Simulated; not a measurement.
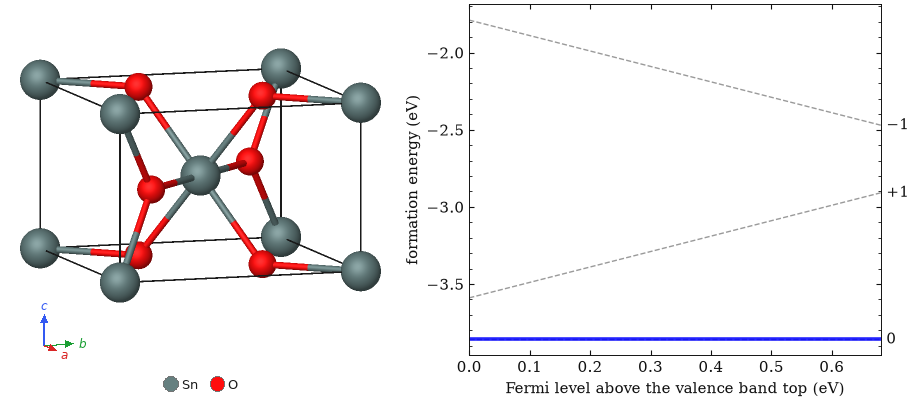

**Figure.** Formation energy of each charge state against the Fermi level for substitution (removed Sn, added Ti) in SnO₂. The thick line follows the lowest charge state; the axis spans the host's computed gap. The cell is drawn beside the plot.

Of the charges run, 0 is the lowest at every Fermi level in the gap, so no transition level between them lies inside it. Of the charges run, the lowest is 0 at the valence band top, 0 at mid-gap and 0 at the conduction band bottom, 0.68 eV higher. With the Fermi level at mid-gap the formation energy is −3.9 eV against the elements' standard states.

Method: charge states of a point defect in a periodic supercell, each relaxed, energies over the elements' standard states with the Fermi level at the host's valence band top, point-charge and potential alignment terms added, no band filling term, levels over that top; plane waves with PAW datasets; energies extrapolated to zero smearing. Level: PBE, allowed.

- host atoms in supercell: 48
- wave cutoff: 420 eV
- k mesh: 2×2×2
- occupations: Gaussian
- smearing width: 0.01 eV
- k shift: (0.5, 0.5, 0.5) (mesh steps)
- start displacement: 0 Å
- defect kind: substitution
- removed element: Sn
- added element: Ti
- defect place: (0.5, 0.5, 0.5) (fraction of the host cell vector)
- host gap: 0.681 eV
- static dielectric xx yy zz: (14.02, 14.02, 10.89)

Cell as given: a = 4.827 Å, b = 4.827 Å, c = 3.238 Å, α = 90.00°, β = 90.00°, γ = 90.00°; 6 atoms.

Note: charged cell in a neutralising background; coarse k mesh; fractional moment from partly filled bands; narrow smearing for a metal; potential alignment in doubt; small supercell; starting moments lost; symmetry that the supercell leaves at the site kept.

Wall time of the runs with 48 atoms in the input: PBE single point, 5.1 s; PBE relaxation (3 runs), 74 s to 1.9 min each. They ran on 4 threads of Intel Xeon 6975P-C (Granite Rapids). Launch command: `dft run input.yaml --threads 4 --pin off --max-ram 6144MiB --backend cpu --events-out ev --progress --plain --runs-dir out`. The times give a sense of scale, and aren't a controlled comparison. The machines were shared, so the times are rough. The program was a development build.
